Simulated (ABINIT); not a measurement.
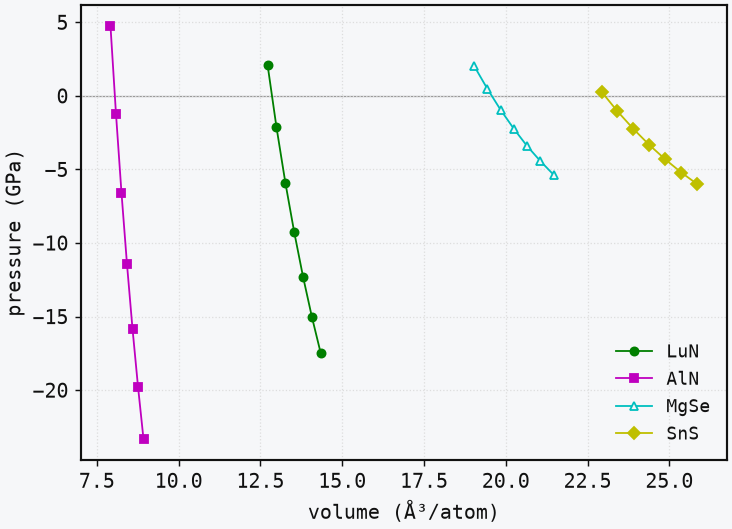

The figure shows the pressure against volume, with one curve for each compound, for AlN, LuN, MgSe and SnS (all in space group Fm-3m (No. 225)).

Computed with ABINIT 10.8.3: plane-wave DFT, no spin polarisation; energies at scaled volumes of the given cell, shape and fractions fixed, counted from the fit's minimum, third-order Birch-Murnaghan fit. Level: LDA.

```
       setting             value
   occupations       Fermi–Dirac
smearing width           0.05 eV
    potentials  JTH PAW LDA v2.0
```

Settings that differ: LuN: wave cutoff 707 eV, k mesh 10×10×10; AlN: wave cutoff 707 eV, k mesh 11×11×11; MgSe: wave cutoff 517 eV, k mesh 8×8×8; SnS: wave cutoff 599 eV, k mesh 8×8×8.

Order the curves by fitted equilibrium volume, smallest first.

Answer. AlN 8.053, LuN 12.867, MgSe 19.642, SnS 23.032 Å³/atom.

Order the curves by fitted bulk modulus, smallest first.

Answer. SnS 64.6, MgSe 70.5, LuN 197.9, AlN 276.5 GPa.

Note: pressures at fixed basis lie under the slope of the energies.

The computed values:

LuN:
```csv
volume (Å³/atom),pressure (GPa)
12.72,2.07
12.99,-2.14
13.26,-5.90
13.53,-9.26
13.80,-12.30
14.07,-15.03
14.34,-17.50
```

AlN:
```csv
volume (Å³/atom),pressure (GPa)
7.9161,4.75
8.0845,-1.22
8.2530,-6.60
8.4214,-11.46
8.5898,-15.84
8.7583,-19.78
8.9267,-23.35
```

MgSe:
```csv
volume (Å³/atom),pressure (GPa)
19.03,2.04
19.44,0.48
19.84,-0.95
20.25,-2.24
20.65,-3.41
21.06,-4.43
21.46,-5.36
```

SnS:
```csv
volume (Å³/atom),pressure (GPa)
22.93,0.28
23.41,-1.05
23.90,-2.25
24.39,-3.34
24.88,-4.32
25.36,-5.21
25.85,-6.00
```

Run times: 4 timed runs behind this (LDA equation of state; inputs of 2 atoms) took 57 s to 14 min of wall time each, on one thread of Arm Neoverse V1 or Intel Xeon Platinum 8259CL (Skylake/Cascade Lake). Launch command: `abinit run.abi > log 2>&1`. The hosts were shared, so the times are rough.
